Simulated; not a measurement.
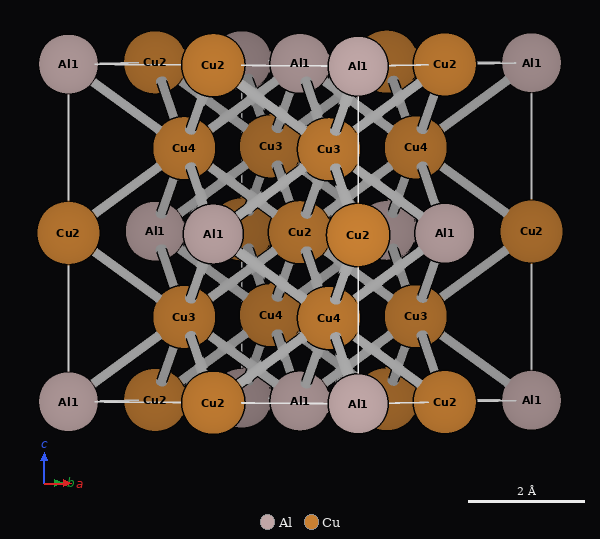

Reference structure: a crystal of AlCu3 (set up in Fm-3m). A ball-and-stick model of the conventional cell (4 times the calculation's cell), seen from a free direction. Lengths and directions refer to the drawn axes.

Level of theory: DFT PBE, scalar-relativistic, plane waves, PAW. (plane-wave cutoff 420 eV; occupations gaussian; smearing width 0.1 eV; no spin polarisation) The k-mesh is chosen for each cell (12×12×12, 14×14×14).

Now this is done to it. The crystal is put under a hydrostatic pressure of 40 GPa. Cell and atoms are relaxed at that pressure.

### Predict the response.

Cell: a = b = c 5.854 → 5.492 Å (−6.2 %). Volume −17.4 %. No atom moves by more than 0.005 Å relative to the cell. Among the bonded contacts that change: Al–Cu 2.927 → 2.746 Å, Cu–Cu 2.927 → 2.746 Å, Al–Cu 2.535 → 2.378 Å, Cu–Cu 2.535 → 2.378 Å. The space group stays Fm-3m (No. 225). It costs 229 meV per atom. (The two runs use different k-meshes.) Pressure: 0.0 GPa before, 40.0 GPa after. It is metallic before and after.

Drawn alike, the variant:

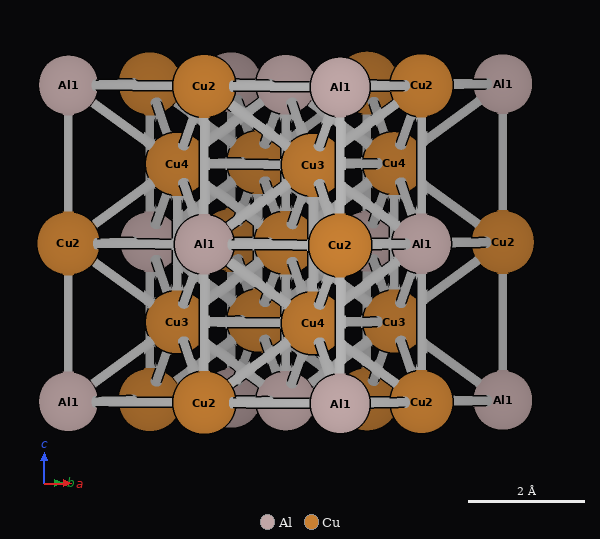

Of two of the runs behind this (inputs of 4 atoms), the shorter took 19 s of wall time and the longer 33 s, on one thread of Arm Neoverse V2 or Intel Xeon 6975P-C (Granite Rapids). Of these: PBE cell relaxation, 19 s. The hosts were shared with other jobs. The program was a development build.
